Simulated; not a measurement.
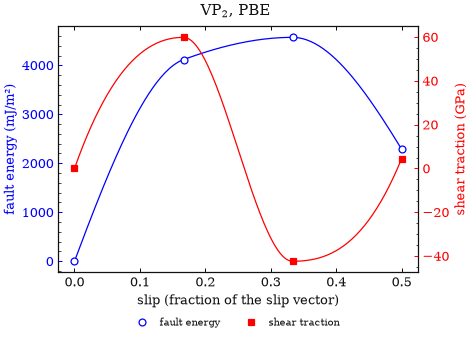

The picture above shows the fault energy and shear traction against slip for VP₂, space group C2/m (No. 12).

The given structure:
```
CELL_PARAMETERS angstrom
0.00000 3.10657 0.00000
-4.22805 1.55329 -0.00593
1.44402 0.00000 12.52434
ATOMIC_POSITIONS crystal
V 0.80734 0.38531 0.26604
V 0.30734 0.38531 0.76604
V 0.69266 0.61469 0.06806
V 0.19266 0.61469 0.56806
P 0.37237 0.25526 0.40213
P 0.87237 0.25526 0.90213
P 0.12763 0.74474 0.93197
P 0.62763 0.74474 0.43197
P 0.39984 0.20032 0.11754
P 0.89984 0.20032 0.61754
P 0.10016 0.79968 0.21656
P 0.60016 0.79968 0.71656
```

How it was computed, with an electronic-structure code: rigid slide of a crystal across a plane by tilting cell vector c, one fault a cell, unrelaxed, by plane-wave density functional theory with PAW datasets, free energies less that of the undisturbed cell; scalar-relativistic. Level: PBE, no spin polarisation.

wave cutoff 420 eV; k mesh 16×11×4; occupations Gaussian; smearing width 0.15 eV; k shift (0, 0, 0) (mesh steps); start relaxed; height of the cut 0 (fraction of cell vector c); slip vector (1, 1) (multiples of cell vectors a and b).

> How high is the barrier to slip, and is there a metastable fault?

The highest fault energy among the points, a lower bound to the barrier to rigid slip along this vector, is 4570 mJ/m² at slip 0.333; a local minimum shows at slip 0.5 or so, which may mark a metastable fault.

> What does the shear traction do across the range?

It goes from 0 GPa at slip 0.0000 to 4 GPa at 0.5000, not monotonically, with a high of 60 GPa at 0.1667 and a low of −42 GPa at 0.3333.

Cost: 4 of the runs behind this (PBE single point; inputs of 12 atoms) took 85 s to 1.7 min of wall time each, on 2 threads of Intel Xeon at 2.6 GHz (Ice Lake). Launch command: `dft run input.yaml --threads 2 --pin off --max-ram 5120MiB --backend cpu --events-out ev --progress --plain --runs-dir out`. The hosts were shared, and the program was a development build.
